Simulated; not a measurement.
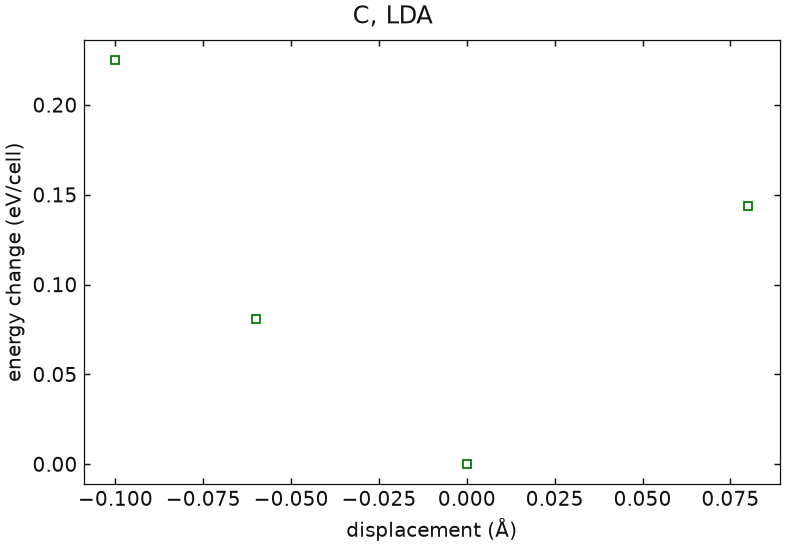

The figure shows the energy change against displacement for C, space group P6/mmm (No. 191).

Starting cell:
```xyz
10
Lattice="4.7750 0.0000 0.0000 -2.3875 4.1352 0.0000 0.0000 0.0000 4.1320" Properties=species:S:1:pos:R:3 pbc="T T T"
C     2.3875    1.3784    0.7581
C     0.0000    2.7568    0.7581
C     2.3875    1.3784    3.3739
C     0.0000    2.7568    3.3739
C     1.1937    2.0676    1.4029
C    -1.1937    2.0676    1.4029
C     2.3875    0.0000    1.4029
C     1.1937    2.0676    2.7290
C     2.3875    0.0000    2.7290
C    -1.1937    2.0676    2.7290
```

How it was computed, with an electronic-structure code: one atom of a crystal moved along a line, all else fixed, by plane-wave density functional theory with PAW datasets, free energies less that of the undisturbed cell, pressure positive in compression; scalar-relativistic. Level: LDA, no spin polarisation.

wave cutoff 420 eV; k mesh 12×12×10; occupations Gaussian; smearing width 0.15 eV; k shift (0, 0, 0) (mesh steps); start relaxed; moved atom 5; direction (0.7071, −0.7071, 0) (Cartesian unit vector).

From this curve and the settings, what does the calculation give for the force along the direction (sum over moved atoms) and pressure at the same points?

The force along the direction (sum over moved atoms) falls from 4.54 eV/Å at displacement −0.10 Å to −3.61 eV/Å at 0.08 Å, and changes sign near 0.00 Å. The pressure goes from 0.673 GPa at displacement −0.10 Å to 0.427 GPa at 0.08 Å, not monotonically, with a low of −0.008 GPa at 0.00 Å.

| displacement (Å) | force along the direction (sum over moved atoms) (eV/Å) | pressure (GPa) |
| --- | --- | --- |
| −0.10 | 4.54 | 0.673 |
| −0.06 | 2.69 | 0.236 |
| 0.00 | 0.00 | −0.008 |
| 0.08 | −3.61 | 0.427 |

Time and hardware: 4 of the runs behind this (LDA single point; inputs of 10 atoms) took 11 to 79 s of wall time each, on 2 threads of Arm Neoverse V2 or virtual AMD Turin (Zen 5). Launch command: `dft run input.yaml --threads 2 --pin off --max-ram 5120MiB --backend cpu --events-out ev --progress --plain --runs-dir out`. The hosts were shared, and the program was a development build.
